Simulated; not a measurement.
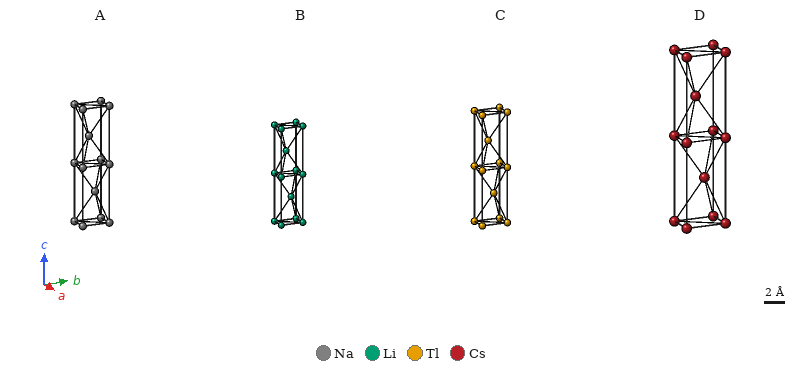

One structure type (space group P6_3/mmc for the parent) with different elements on its sites, each relaxed in cell and atoms to zero pressure (within 0.1 GPa). Style: ball-and-stick. Shown: the cell of the calculation, slightly off an axis.

The calculation used an electronic-structure code, DFT PBE, scalar-relativistic, plane waves, PAW. Settings: plane-wave cutoff 420 eV; occupations gaussian; smearing width 0.1 eV; no spin polarisation. The k-mesh is chosen for each cell (12×12×4, 18×18×4).

Give the formulas, and rank the crystals by volume per atom, smallest first.

B = Li (20.1 Å³), C = Tl (31.1 Å³), A = Na (37.0 Å³), D = Cs (115.9 Å³).

Time and hardware: 4 of the runs behind this (PBE cell relaxation) took 14 to 60 s of wall time each, on one thread of Arm Neoverse V2 or Intel Xeon Platinum 8375C (Ice Lake). Shared hosts; development build.
